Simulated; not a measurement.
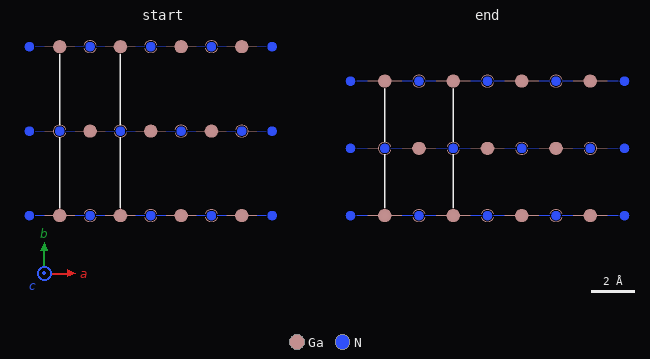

The structure of solid GaN (a generated structure, set up in Fmm2) (coarse preliminary run) before (left) and after (right) a relaxation, at one scale.

A ball-and-stick model of the conventional cell (4 times the calculation's cell), repeated 3 × 1 × 1 with one cell outlined, seen along the c axis. Lengths and directions refer to the drawn axes.

Case: B → Ga on all its sites, cell and atoms relaxed.

Theory: DFT r2SCAN, scalar-relativistic, plane waves, PAW. (plane-wave cutoff 500 eV; k-point mesh 8 × 8 × 8; occupations gaussian; smearing width 0.1 eV; no spin polarisation; cell and atoms relaxed; force threshold 0.05 eV/Å; at most 60 steps)

**What changed between the two?**

The largest moves relative to the cell, 0.014 Å, are those of Ga and N atoms. Largest moves by element: Ga 0.014 Å, N 0.014 Å. The drawn cell changes as follows: a 2.866 → 3.235 Å (+12.9 %), b 7.980 → 6.353 Å (−20.4 %), c 4.960 → 5.453 Å (+9.9 %); the volume changes by −1.2 %. Among the contacts that change: Ga–N 1.654 → 1.847 Å. Among the angles between lasting bonds that change: N–Ga–N 120.1° → 122.9°, Ga–N–Ga 120.1° → 122.9°. The space group stays Fmm2 (No. 42). The energy falls by 849 meV per atom in 7 accepted moves (8 points after the start). Largest force component: 0.032 eV/Å at the start, 0.00042 eV/Å at the end. The pressure goes from 65.09 to 0.10 GPa. The SCF was repeated once at an unchanged geometry on a basis and grid sized afresh for the cell, which shifted the energy by 1.6 meV per atom at most. The run took about 80 core-seconds on a shared host.
